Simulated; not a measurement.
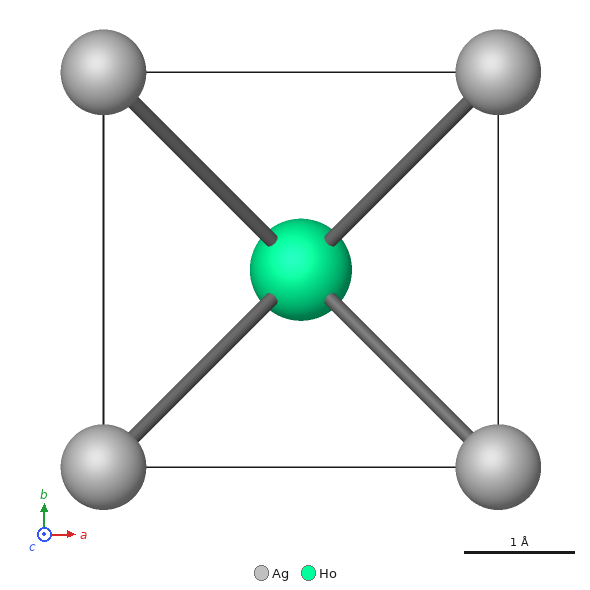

Crystal structure, ball-and-stick style, seen along the c axis. The conventional unit cell is drawn as a box.

Cell constants: a = 3.61 Å, b = 3.61 Å, c = 3.61 Å, α = 90.00°, β = 90.00°, γ = 90.00°.

The composition is HoAg.

What lies around Ho?

Each Ho has eight Ag in a cubic arrangement at about 3.1 Å.

What kind of network do the bonds form?

The bonds build a three-dimensional framework.

Where the cell comes from: a structure as deposited in the Crystallography Open Database, scaled to 102.3 % of the listed volume. No relaxation was applied. It was run through an electronic-structure code as a DFT input.

Cost: the run behind this (4 atoms in its input) took 84 s on one thread (processor not recorded). The program was a development build.
